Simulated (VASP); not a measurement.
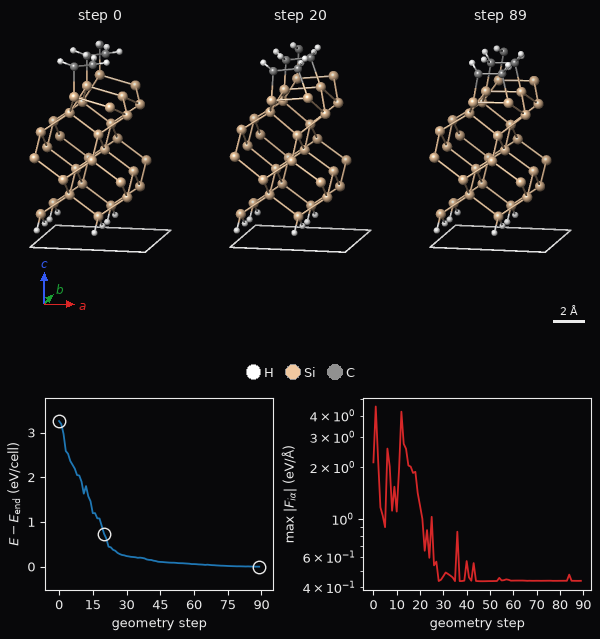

Frames of a relaxation of a slab of composition Si$_{7}$H$_{4}$C, marked on the history of the run. A ball-and-stick model of the 1 × 2 repeat of the cell, outlined in the plane, without the vacuum (origin shifted), seen slightly off an axis.

The run lets the atoms move in a fixed cell. 10 atoms are held fixed.

All numbers below come from Kohn-Sham DFT of a periodic cell, PBE, VASP PAW PBE potentials, recommended (VASP 6.6.1).

Input
```
PREC = Normal
ENCUT = 450
EDIFF = 1E-6
ISMEAR = 0
SIGMA = 0.05
LREAL = Auto
LASPH = True
NELM = 80
ALGO = Normal
ISIF = 2
LWAVE = False
LCHARG = False
LDIPOL = True
IDIPOL = 3
DIPOL = 0.5 0.5 0.500
GGA = PE
IBRION = 2
NSW = 90
EDIFFG = -0.03
KPAR = 4
NCORE = 2
```

Command:
```bash
cat potpaw_PBE.64/H/POTCAR potpaw_PBE.64/Si/POTCAR potpaw_PBE.64/C/POTCAR > POTCAR
mpirun -np 8 vasp_std > vasp.out
```

Question: Describe the path.

Answer: The relaxation stopped without meeting its thresholds, so the last structure isn't shown to be converged. An H atom moves most: 1.36 Å at 71° to the normal (−c side). By element the largest moves are H 1.36 Å, C 1.08 Å, Si 0.38 Å. The lattice vectors keep their values. Some distances before and after: C–Si 3.075 → 1.962 Å, Si–Si 2.536 → 2.333 Å, C–C 1.380 → 1.561 Å, Si–Si 2.243 → 2.365 Å. New near contacts form, among them: C–Si (3.08 → 1.96 Å). Bond angles that change, for instance: Si–Si–C 104.1° → 78.4°, Si–Si–Si 99.4° → 111.5°, Si–C–C 90.0° → 101.0°. Over 89 geometry steps the energy falls by 3.260 eV per cell of the calculation. Largest force component: 2.1 eV/Å at the start, 0.44 eV/Å at the end. From step 0 to 20: H and Si atoms move most (0.64 Å), energy −2.520 eV per cell of the calculation. From step 20 to 89: an H atom moves most (0.76 Å), energy −0.739 eV per cell of the calculation.

The PBE relaxation behind this (24 atoms in its input) lasted 39 min of wall time on 8 MPI ranks of Intel Xeon 6975P-C (Granite Rapids). The host was shared with other jobs.
